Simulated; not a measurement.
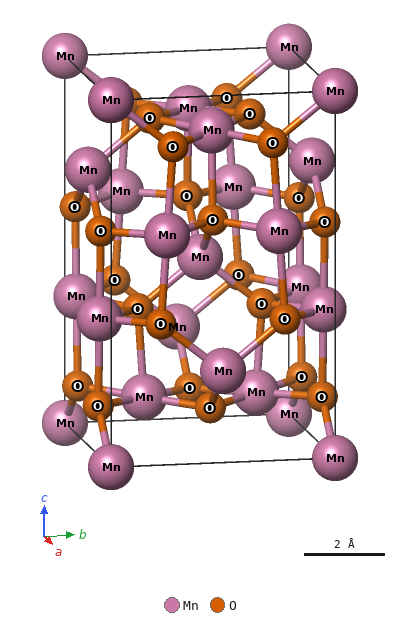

**Figure 1.** The structure as given in the input (ball-and-stick view of the cell 2 times as large as that of the calculation, set on its symmetry axes, seen slightly off an axis). Near neighbours in the crystal (not all of them lie inside the picture): Mn has 4 O at 2.03 Å; Mn has 6 O at 1.93 to 2.28 Å; O has 4 Mn at 1.93 to 2.28 Å.

Mn$_{3}$O$_{4}$: single-point calculation

The run: single-point calculation of Mn$_{3}$O$_{4}$ (14 atoms in the cell). Method and program: DFT, r2SCAN, PAW, plane waves, scalar-relativistic, spin-polarised.

The structure derives from an entry of the Crystallography Open Database. It belongs to a series of runs on one base structure; here: Broyden, beta 0.4, magnetisation mixing 0.1. Figures and captions count atoms from 1; the log counts them from 0 in places.

## What the program printed
```
Warning: crystal.symmetry: narrowed to the stabiliser of the k-point mesh — unitary ops 16 → 4; excluded 12 operations that carry a point of the 3×3×4 mesh (shift [0, 0, 0]) off the mesh (the run samples exactly the mesh kpoints.mp_grid names, as under crystal.symmetry.detect: false, and its converged state has the mesh's symmetry, not the crystal's; ε∞, the Born charges and the force constants of a linear response (`dielectric:` by the response, `phonons.method: dfpt`) are averaged over those of the crystal's operations that the state keeps within a tolerance, where `mesh_tensors`, `unaveraged_element` or `gamma_mean_max_change_ev_ang2` stands beside them; a row that `dielectric.field_direction` solves alone is averaged likewise, with nothing beside; a Γ-centred mesh of equal divisions is mapped onto itself by every operation and keeps the whole group, as does a half-shifted one under kpoints.further_shifts: images)
Engine: dft, aarch64-unknown-linux-gnu
Pseudopotentials: kind: paw
Pseudopotential: Mn, paw, valence charge 15, recommended cutoff 500 eV (meta_gga), Mn.paw
Pseudopotential: O, paw, valence charge 6, recommended cutoff 500 eV (meta_gga), O.paw
Functional definition: r2SCAN
  parameter k0 = 0.174
  parameter k1 = 0.065
  parameter a1 = 4.9479
  exchange = r2scan_x(k0 = k0, k1 = k1, a1 = a1)
  correlation = r2scan_c
Crystal: 14 atoms, lattice volume = 156.190 Å³
Basis set: ecut = 500 eV, 3993 PW (Γ), exchange–correlation on 192×192×192 points (64 copies of the dense FFT grid, shifted against one another)
Bands: 99, of which v1, the nominal top of the filled ones, is band 69 counted from 1 (68 counted from 0)
Symmetry: 4 space group operations
k-points: 14 of 36
Non-local potential: Mn, projectors of the file, l = 0: 3, l = 1: 2, l = 2: 3, l = 3: 1
Non-local potential: O, projectors of the file, l = 0: 2, l = 1: 2, l = 2: 1
PAW form: soft (Blöchl's): semilocal exchange-correlation on the pseudo side does not see the compensation charge
PAW frozen core: Mn, regenerated for the run's functional (the file was generated under x = pbe(κ = 0.804, μ = 0.2195149727645171), c = pbe(β = 0.06672455060314922))
PAW frozen core: O, regenerated for the run's functional (the file was generated under x = pbe(κ = 0.804, μ = 0.2195149727645171), c = pbe(β = 0.06672455060314922))
PAW one-centre angular grid: Mn, 590 points (default); XC on 160 Gauss nodes
PAW one-centre angular grid: O, 302 points (default); XC on 160 Gauss nodes
Initial density: superposition of atomic densities (chi_scale 0.1, normalization cell, long waves kept (reshape's long-wave potential 0.02 eV rms))
Starting moments: Σ|m| = 27 μB on 6 of 14 sites
Initial wavefunctions: pseudopotential atomic-orbital guess
Functional: x = r2scan, c = r2scan; τ floored in thin density (d = 2e-4 eV/Å³)
SCF iter   1: F=-27951.487872 eV  HF=-27979.497723 eV  |F-HF|=2.80e1  |Δ(HF+E_count)|=         —  Δρ=9.37e-2 (↑8.75e-2 ↓9.37e-2)  dr2=3.97e1  dr2_τ=3.01e-1  dr2_m=1.12e0  M=25.646 μB ∫|m|=25.755 μB  β_m=0.10  ethr=3.10e-3  ⟨swp⟩=5.9  Hψ=9455  notcnv=0  defer=13
preconditioner: auto → Kerker (q_TF=auto, 2.673 Å⁻¹)  [metal: Δε(μ)=0.024 eV  Ē_g=12.110 eV  σ=0.050 eV  W_gap=0.27  n_scr=60 (ndim 8)  ℏωp=28.2 eV  f_vac=0.000  D(μ)=4.05/eV (n_scr^D=22)]
spin=Collinear: Kerker preconditioning applied to the charge; magnetization (m = ρ↑ − ρ↓) channel mixes plain (no charge-response kernel on spin).
SCF iter   2: F=-27978.977435 eV  HF=-27976.416853 eV  |F-HF|=2.56e0  |Δ(HF+E_count)|=    3.08e0  Δρ=5.13e-2 (↑5.13e-2 ↓3.10e-2)  dr2=3.89e0  dr2_τ=2.38e-1  dr2_m=1.52e0  M=26.000 μB ∫|m|=26.216 μB  β_m=0.10  ethr=3.10e-3  ⟨swp⟩=3.0  Hψ=6242  notcnv=0  defer=333  κ⁻¹=1.0e0(r=1)
preconditioner: auto → Resta (q_TF=auto, 2.673 Å⁻¹)  ε∞=5.9  [insulator: Δε(μ)=0.227 eV  Ē_g=12.767 eV  σ=0.050 eV  W_gap=1.00  n_scr=60 (ndim 8)  ℏωp=28.2 eV  f_vac=0.000  D(μ)=0.01/eV (n_scr^D=0)  ε∞_Penn≈5.9]
spin=Collinear: Resta preconditioning applied to the charge; magnetization (m = ρ↑ − ρ↓) channel mixes plain (no charge-response kernel on spin).
SCF iter   3: F=-27979.860201 eV  HF=-27977.979183 eV  |F-HF|=1.88e0  |Δ(HF+E_count)|=    1.56e0  Δρ=3.64e-2 (↑3.64e-2 ↓2.85e-2)  dr2=1.45e0  dr2_τ=8.13e-2  dr2_m=1.17e0  M=26.000 μB ∫|m|=26.197 μB  β_m=0.10  ethr=2.82e-3  ⟨swp⟩=2.4  Hψ=4078  notcnv=0  defer=335  κ⁻¹=3.1e-2(r=2)
SCF iter   4: F=-27980.301821 eV  HF=-27979.095816 eV  |F-HF|=1.21e0  |Δ(HF+E_count)|=    1.12e0  Δρ=2.91e-2 (↑2.91e-2 ↓2.36e-2)  dr2=2.62e-1  dr2_τ=4.27e-2  dr2_m=9.26e-1  M=26.000 μB ∫|m|=26.168 μB  β_m=0.10  ethr=1.05e-3  ⟨swp⟩=2.4  Hψ=4708  notcnv=0  defer=335  κ⁻¹=6.6e-3(r=3)
SCF iter   5: F=-27980.393753 eV  HF=-27979.577940 eV  |F-HF|=8.16e-1  |Δ(HF+E_count)|=   4.82e-1  Δρ=2.25e-2 (↑2.25e-2 ↓2.06e-2)  dr2=5.81e-2  dr2_τ=2.78e-2  dr2_m=6.41e-1  M=26.000 μB ∫|m|=26.140 μB  β_m=0.10  ethr=1.90e-4  ⟨swp⟩=2.5  Hψ=5007  notcnv=0  defer=335  κ⁻¹=9.8e-4(r=4)
SCF iter   6: F=-27980.449528 eV  HF=-27980.088668 eV  |F-HF|=3.61e-1  |Δ(HF+E_count)|=   5.11e-1  Δρ=1.39e-2 (↑1.26e-2 ↓1.39e-2)  dr2=2.44e-2  dr2_τ=1.22e-2  dr2_m=2.39e-1  M=26.000 μB ∫|m|=26.119 μB  β_m=0.10  ethr=4.21e-5  ⟨swp⟩=2.2  Hψ=5304  notcnv=0  defer=338  κ⁻¹=1.5e-4(r=5)
SCF iter   7: F=-27980.479713 eV  HF=-27980.376171 eV  |F-HF|=1.04e-1  |Δ(HF+E_count)|=   2.88e-1  Δρ=7.95e-3 (↑5.59e-3 ↓7.95e-3)  dr2=4.04e-2  dr2_τ=3.71e-3  dr2_m=5.32e-2  M=26.000 μB ∫|m|=26.111 μB  β_m=0.10  ethr=1.77e-5  ⟨swp⟩=2.0  Hψ=5176  notcnv=0  defer=350  κ⁻¹=8.5e-5(r=6)
SCF iter   8: F=-27980.487519 eV  HF=-27980.483918 eV  |F-HF|=3.60e-3  |Δ(HF+E_count)|=   1.08e-1  Δρ=3.68e-3 (↑2.49e-3 ↓3.68e-3)  dr2=2.01e-2  dr2_τ=6.37e-4  dr2_m=7.62e-3  M=26.000 μB ∫|m|=26.110 μB  β_m=0.10  ethr=1.77e-5  ⟨swp⟩=2.0  Hψ=5038  notcnv=0  defer=350  κ⁻¹=3.7e-5(r=7)
SCF iter   9: F=-27980.496684 eV  HF=-27980.490609 eV  |F-HF|=6.07e-3  |Δ(HF+E_count)|=   6.69e-3  Δρ=2.35e-3 (↑2.35e-3 ↓1.55e-3)  dr2=2.19e-3  dr2_τ=1.56e-4  dr2_m=4.60e-3  M=26.000 μB ∫|m|=26.108 μB  β_m=0.10  ethr=1.45e-5  ⟨swp⟩=2.0  Hψ=4560  notcnv=0  defer=350  κ⁻¹=7.1e-6(r=8)
SCF iter  10: F=-27980.497634 eV  HF=-27980.496802 eV  |F-HF|=8.32e-4  |Δ(HF+E_count)|=   6.19e-3  Δρ=1.72e-3 (↑1.72e-3 ↓1.20e-3)  dr2=1.27e-3  dr2_τ=9.75e-5  dr2_m=2.79e-3  M=26.000 μB ∫|m|=26.106 μB  β_m=0.10  ethr=1.59e-6  ⟨swp⟩=2.0  Hψ=5006  notcnv=0  defer=350  κ⁻¹=6.9e-5(r=8)
SCF iter  11: F=-27980.498206 eV  HF=-27980.496170 eV  |F-HF|=2.04e-3  |Δ(HF+E_count)|=   6.33e-4  Δρ=1.10e-3 (↑1.04e-3 ↓1.10e-3)  dr2=2.31e-4  dr2_τ=5.68e-5  dr2_m=1.53e-3  M=26.000 μB ∫|m|=26.104 μB  β_m=0.10  ethr=9.18e-7  ⟨swp⟩=2.0  Hψ=4604  notcnv=0  defer=350  κ⁻¹=3.3e-5(r=8)
SCF iter  12: F=-27980.498414 eV  HF=-27980.498864 eV  |F-HF|=4.49e-4  |Δ(HF+E_count)|=   2.69e-3  Δρ=6.39e-4 (↑6.19e-4 ↓6.39e-4)  dr2=1.34e-3  dr2_τ=1.33e-5  dr2_m=1.65e-4  M=26.000 μB ∫|m|=26.099 μB  β_m=0.10  ethr=1.67e-7  ⟨swp⟩=2.0  Hψ=4977  notcnv=0  defer=350  κ⁻¹=2.9e-5(r=8)
SCF iter  13: F=-27980.498656 eV  HF=-27980.498573 eV  |F-HF|=8.38e-5  |Δ(HF+E_count)|=   2.91e-4  Δρ=3.46e-4 (↑3.46e-4 ↓2.93e-4)  dr2=2.72e-4  dr2_τ=5.24e-6  dr2_m=7.48e-5  M=26.000 μB ∫|m|=26.099 μB  β_m=0.10  ethr=1.67e-7  ⟨swp⟩=2.0  Hψ=4421  notcnv=0  defer=350  κ⁻¹=2.4e-5(r=8)
SCF iter  14: F=-27980.498742 eV  HF=-27980.498682 eV  |F-HF|=6.00e-5  |Δ(HF+E_count)|=   1.10e-4  Δρ=1.84e-4 (↑1.84e-4 ↓1.77e-4)  dr2=7.80e-5  dr2_τ=2.42e-6  dr2_m=1.71e-5  M=26.000 μB ∫|m|=26.098 μB  β_m=0.10  ethr=1.67e-7  ⟨swp⟩=2.0  Hψ=4626  notcnv=0  defer=350  κ⁻¹=3.7e-5(r=8)
SCF iter  15: F=-27980.498949 eV  HF=-27980.498912 eV  |F-HF|=3.68e-5  |Δ(HF+E_count)|=   2.30e-4  Δρ=1.08e-4 (↑8.34e-5 ↓1.08e-4)  dr2=7.66e-6  dr2_τ=7.22e-7  dr2_m=1.05e-5  M=26.000 μB ∫|m|=26.098 μB  β_m=0.10  ethr=5.66e-8  ⟨swp⟩=2.1  Hψ=4167  notcnv=0  defer=350  κ⁻¹=1.4e-5(r=8)
SCF iter  16: F=-27980.498952 eV  HF=-27980.498942 eV  |F-HF|=1.04e-5  |Δ(HF+E_count)|=   3.00e-5  Δρ=6.38e-5 (↑5.54e-5 ↓6.38e-5)  dr2=6.23e-7  dr2_τ=3.17e-7  dr2_m=4.77e-6  M=26.000 μB ∫|m|=26.098 μB  β_m=0.10  ethr=5.55e-9  ⟨swp⟩=2.0  Hψ=4353  notcnv=0  defer=350  κ⁻¹=4.2e-6(r=8)
SCF iter  17: F=-27980.498953 eV  HF=-27980.498949 eV  |F-HF|=3.16e-6  |Δ(HF+E_count)|=   7.68e-6  Δρ=5.57e-5 (↑5.57e-5 ↓4.58e-5)  dr2=2.34e-6  dr2_τ=1.68e-7  dr2_m=2.82e-6  M=26.000 μB ∫|m|=26.098 μB  β_m=0.10  ethr=4.52e-10  ⟨swp⟩=2.0  Hψ=4354  notcnv=0  defer=350  κ⁻¹=7.3e-5(r=8)
SCF iter  18: F=-27980.498953 eV  HF=-27980.498951 eV  |F-HF|=2.21e-6  |Δ(HF+E_count)|=   1.37e-6  Δρ=3.19e-5 (↑3.19e-5 ↓3.11e-5)  dr2=5.55e-7  dr2_τ=7.52e-8  dr2_m=1.29e-6  M=26.000 μB ∫|m|=26.098 μB  β_m=0.10  ethr=4.52e-10  ⟨swp⟩=2.3  Hψ=4372  notcnv=0  defer=350  κ⁻¹=9.9e-6(r=8)
SCF iter  19: F=-27980.498953 eV  HF=-27980.498951 eV  |F-HF|=1.93e-6  |Δ(HF+E_count)|=   3.26e-7  Δρ=2.60e-5 (↑2.60e-5 ↓2.15e-5)  dr2=3.91e-7  dr2_τ=3.62e-8  dr2_m=6.18e-7  M=26.000 μB ∫|m|=26.098 μB  β_m=0.10  ethr=4.02e-10  ⟨swp⟩=2.0  Hψ=4354  notcnv=0  defer=350  κ⁻¹=7.0e-6(r=8)
SCF iter  20: F=-27980.498953 eV  HF=-27980.498953 eV  |F-HF|=1.35e-7  |Δ(HF+E_count)|=   1.93e-6  Δρ=8.18e-6 (↑8.18e-6 ↓7.56e-6)  dr2=8.88e-8  dr2_τ=5.70e-9  dr2_m=3.07e-8  M=26.000 μB ∫|m|=26.098 μB  β_m=0.10  ethr=7.25e-11  ⟨swp⟩=3.0  Hψ=9337  notcnv=0  κ⁻¹=1.0e-5(r=8)
SCF iter  21: F=-27980.498953 eV  HF=-27980.498953 eV  |F-HF|=2.41e-7  |Δ(HF+E_count)|=   5.18e-8  Δρ=4.51e-6 (↑4.29e-6 ↓4.51e-6)  dr2=2.99e-8  dr2_τ=1.30e-9  dr2_m=8.79e-9  M=26.000 μB ∫|m|=26.098 μB  β_m=0.10  ethr=6.44e-11  ⟨swp⟩=3.1  Hψ=6782  notcnv=0  κ⁻¹=1.5e-5(r=8)
SCF iter  22: F=-27980.498953 eV  HF=-27980.498953 eV  |F-HF|=1.17e-8  |Δ(HF+E_count)|=   2.45e-7  Δρ=3.21e-6 (↑1.87e-6 ↓3.21e-6)  dr2=1.09e-8  dr2_τ=3.94e-10  dr2_m=6.18e-9  M=26.000 μB ∫|m|=26.098 μB  ethr=2.17e-11  ⟨swp⟩=4.0  Hψ=6950  notcnv=0
SCF 1 converged in 22 iterations: F = -27980.498953 eV  dr2 = 1.09e-8
  greatest PAW one-centre occupation: 1.005 electrons in one spin orbital (limit 2), on the Mn atom at site 1 (counted from 0), in its partial waves of l = 1
```

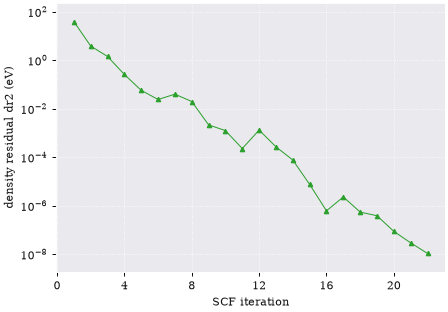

**Figure 2.** Convergence of the self-consistent field: density residual dr2 against the SCF iteration. The residual falls unevenly and jumps up by a factor of two or more 2 times on the way down.

```
this state was not tested for a lower state beside it, because the mixer in use, unlike msr1, does not test its closes by its own steps (another_mixer; see scf.mixing.algorithm and scf.lower_state_search)
SCF converged after 22 iterations
Magnetization: 26.0000 μB (82.0000 up, 56.0000 down)
Absolute magnetization: 26.1029 μB (∫|ρ↑−ρ↓|, with the PAW one-centre terms)
Spin contamination: 0.1609 ħ² per cell (⟨S²⟩ above its minimum at these occupations)
Per-site moments (μB) at R_I (Å): [(3.981217175626237, 0.8393025418739238), (3.981217175626236, 0.8393025418739235), (3.36033634736641, 0.7962258416692293), (3.360285075074488, 0.7962258416692293), (3.3602850750744864, 0.7962258416692293), (3.360336347366407, 0.7962258416692292), (0.106994196984765, 0.7962258416692295), (0.10704735412659422, 0.7962258416692293), (0.10704735412659407, 0.7962258416692292), (0.1069941969847655, 0.7962258416692293), (0.10699419698476484, 0.7962258416692293), (0.10699419698476496, 0.7962258416692296), (0.10704735412659448, 0.7962258416692293), (0.10704735412659398, 0.7962258416692295)]
Free energy (F): -27980.498953 eV
Harris-Foulkes:  -27980.498953 eV  (|F-HF|=1.17e-8)
Internal energy: -27980.498953 eV  (E = F + TS)
E sigma→0 (E₀):  -27980.498953 eV
Fermi energy:    11.317086 eV
--- Per-component energies (eV) ---
  E_band       = -1912.991811
  E_kinetic    = 3199.866763
  E_local      = -15895.418308  (includes V_loc(G=0)·N_el)
  E_nonlocal   = 1883.327230
  E_hartree    = 6392.333984
  E_xc         = -1234.327101
  E_vxc        = -1796.455944  (∫ρ·V_xc dr)
  E_paw        = -9162.813219  (= ΣΔE_a)
  E_vpaw       = -2208.058889  (= ΣTr[D̂ρ^β])
  E_aug_tail   = 0.007984  (compensation charges beyond the density's cutoff)
  E_vtau       = 119.062494  (kinetic-family band-sum trace: ∫τ·v_τ [+ j·A + Jᵃ·Aᵃ] dr)
  E_ewald      = -13161.522500
  E_core_change = -1.953786  (= ΣΔE_core)
  E_smearing   = -0.000000  (= −TS)
  E_closure    = 0.000000  (closes the sum)
  Σ components = -27980.498953   (vs F -27980.498953, Δ=0.00e0)
--- Forces (eV/Å), atoms counted from 1 ---
  atom   1  Mn    -0.00002716     0.00002716     0.00000000
  atom   2  Mn     0.00002716    -0.00002716     0.00000000
  atom   3  Mn     0.00000000     0.00000000     0.00000000
  atom   4  Mn     0.00000000     0.00000000     0.00000000
  atom   5  Mn     0.00000000    -0.00000000    -0.00000000
  atom   6  Mn     0.00000000    -0.00000000     0.00000000
  atom   7  O     -0.00026449     0.21089662    -0.16166924
  atom   8  O     -0.21061510     0.00053741    -0.16151875
  atom   9  O      0.00053741    -0.21061510    -0.16151875
  atom  10  O      0.21089662    -0.00026449    -0.16166924
  atom  11  O      0.00026449    -0.21089662     0.16166924
  atom  12  O     -0.21089662     0.00026449     0.16166924
  atom  13  O     -0.00053741     0.21061510     0.16151875
  atom  14  O      0.21061510    -0.00053741     0.16151875
  max |Σ_I F_I| component: 2.78e-17 eV/Å
--- Stress (GPa, compression-positive) ---
        2.357767       0.000014       0.000030
        0.000014       2.357767       0.000030
        0.000030       0.000030       1.680528
  P = ⅓ Tr σ = 2.1320 GPa (21.320 kbar)
```

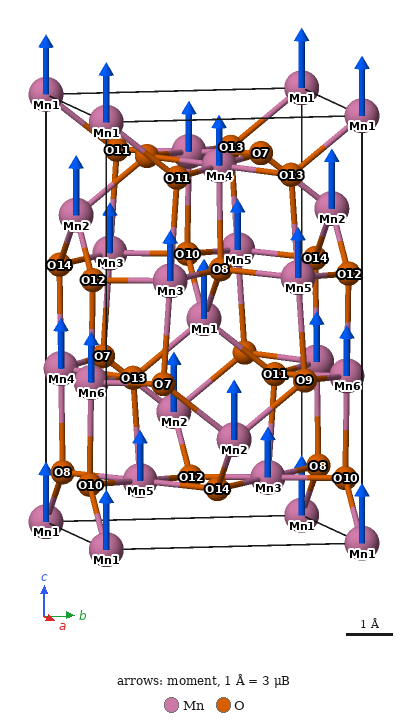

**Figure 3.** Magnetic moments of the sites as blue arrows (ball-and-stick view of the cell 2 times as large as that of the calculation, set on its symmetry axes, seen slightly off an axis; atoms are numbered from 1 in the order of the input); small moments hardly show. The run is collinear, so the axis drawn is arbitrary. Site moments: Mn1, Mn2 (3.98 μB); Mn3, Mn4, Mn5, Mn6 (3.36 μB); all 8 O atoms (0.11 μB). They are counted near the atoms and needn't add up to the moment of the cell.

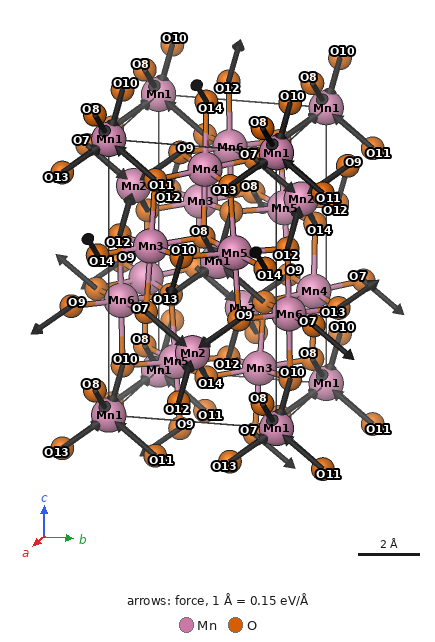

**Figure 4.** Forces on the atoms as black arrows (ball-and-stick view of the cell 2 times as large as that of the calculation, set on its symmetry axes, seen slightly off an axis; bonded neighbours outside the cell are drawn too; atoms are numbered from 1 in the order of the input). The largest act on all 8 O atoms (0.27 eV/Å). The geometry is not a stationary point of this energy.

The run was set up as follows.

## Input file
```yaml
crystal:
  lattice:
    - [-2.8787, 2.8787, 4.71195]
    - [2.8787, -2.8787, 4.71195]
    - [2.8787, 2.8787, -4.71195]
  atoms:
    - { symbol: Mn, position: [0.0, 0.0, 0.0], spin: 4.5 }
    - { symbol: Mn, position: [0.75, 0.25, 0.5], spin: 4.5 }
    - { symbol: Mn, position: [0.875, 0.625, 0.25], spin: 4.5 }
    - { symbol: Mn, position: [0.375, 0.625, 0.25], spin: 4.5 }
    - { symbol: Mn, position: [0.375, 0.625, 0.75], spin: 4.5 }
    - { symbol: Mn, position: [0.375, 0.125, 0.75], spin: 4.5 }
    - { symbol: O, position: [0.6069, 0.384, 0.2229] }
    - { symbol: O, position: [0.134, 0.4111, 0.2771] }
    - { symbol: O, position: [0.1611, 0.384, 0.7771] }
    - { symbol: O, position: [0.134, 0.8569, 0.7229] }
    - { symbol: O, position: [0.1431, 0.866, 0.2771] }
    - { symbol: O, position: [0.616, 0.3931, 0.7771] }
    - { symbol: O, position: [0.5889, 0.866, 0.7229] }
    - { symbol: O, position: [0.616, 0.8389, 0.2229] }
magnetization:
  spin_polarized: true
hamiltonian:
  xc: r2scan
  pseudopotentials: { kind: paw }
basis:
  ecutwfc: 500
kpoints:
  mp_grid: { grid: [3, 3, 4] }
scf:
  occupations: { method: gaussian, width: 0.05 }
  lower_state_search: "off"
  algorithm: density_mixing
  max_iter: 100
  mixing: { algorithm: broyden, beta: 0.4, beta_mag: 0.1, spin_hold: "off" }
output:
  forces: true
  stress: true
```

Launched with:
```bash
dft run input.yaml --threads 2 --pin off --max-ram 5120MiB --backend cpu --events-out ev --progress --plain --runs-dir out
```

## Key numbers

- outcome: converged
- space group (tolerance 0.01 Å): I4₁/amd (141)
- electrons treated: 138
- free energy: −27980.4990 eV
- Fermi energy: 11.317 eV
- net moment of the cell: 26.00 μB
- integrated absolute moment: 26.10 μB
- pressure: 2.13 GPa
- largest force (length of the vector): 0.266 eV/Å
- hardware: 2 threads of Arm Neoverse V2, 24 GiB of memory available, shared host
- wall time: 63 s (CPU time 2 min)
- peak memory: 1.2 GiB

The program warns: no lower state was ruled out; the k-point mesh lowers the symmetry that the run can use.
